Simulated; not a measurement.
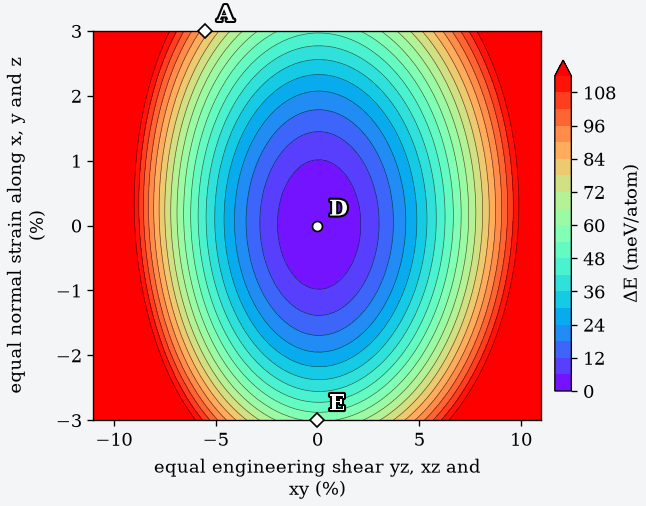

AlGaN₂ (P-4m2, No. 115; 4 atoms in the cell). The energy is mapped over two homogeneous strains (x along [1 0 0], y along [0 1 0], z along [0 0 1] of the conventional cell). The first coordinate is: equal engineering shear yz, xz and xy; the second: equal normal strain along x, y and z. Relaxed at each point: the atoms inside the fixed cell. Grid: 5 × 5 points. Points are written as (first, second). Energies are in meV/atom, from the lowest grid point. The calculation used DFT PBEsol, scalar-relativistic, plane waves, PAW. Settings: cutoff 520 eV, k-mesh 8×8×6 in the order of the run's cell vectors, gaussian smearing 0.05 eV, no spin polarisation.

The picture shows filled contours, one colour for all values above the top of the scale, lettered points. Between grid points the surface is interpolated.

**Which space group has the cell at each letter?**

A: C2; D: P-4m2; E: P-4m2.

**Rank the lettered points by energy, lowest first.**

D (0 meV/atom), E (59 meV/atom), A (86 meV/atom).

PAW datasets: the set soft_1.

Time and hardware: the run behind this (4 atoms in its input) needed 19 min of wall time on one thread of Arm Neoverse V2. The command was `dft run input.yaml --threads 1 --pin off --max-ram 2048MiB --backend cpu --events-out ev --progress --plain --runs-dir out`. The host was shared with other jobs. The program was a development build.
